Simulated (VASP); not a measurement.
The compound is RbLaS₂ (space group R-3m, No. 166), taken as an entry of the Crystallography Open Database, as set up for an electronic-structure calculation.

Space group R-3m:H (No. 166). a = 4.296 Å, b = 4.296 Å, c = 22.930 Å, α = 90.00°, β = 90.00°, γ = 120.00°
```
atom  site  symmetry       x       y       z
  La    3b       -3m  0.3333  0.6667  0.1667
  Rb    3a       -3m  0.0000  0.0000  0.0000
   S    6c        3m  0.6667  0.3333  0.0996
```

Describe how the polyhedra about La are linked (bonds: La–S below 3.3 Å).

La: LaS6 octahedron, sharing edges with six neighbours.

They form layers of edge-sharing octahedra parallel to (001). Their corner atoms also have Rb as close neighbours (those links are not drawn).

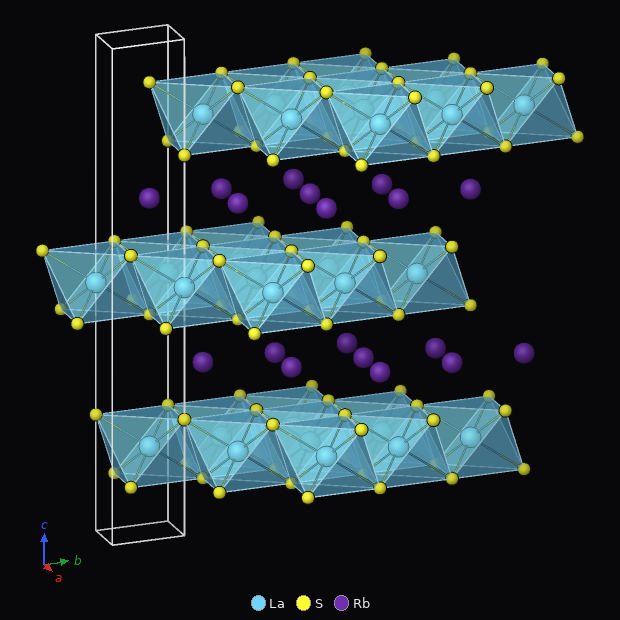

Polyhedra are drawn about La (bonds: La–S below 3.3 Å); other atoms are plain spheres.

Timing: the PBE single point behind this (4 atoms in its input) took 5.5 min of wall time on one MPI rank of Intel Xeon 6975P-C (Granite Rapids). Command: `mpirun -np 1 vasp_std > vasp.out`. The host was shared with other jobs, which can slow a run.
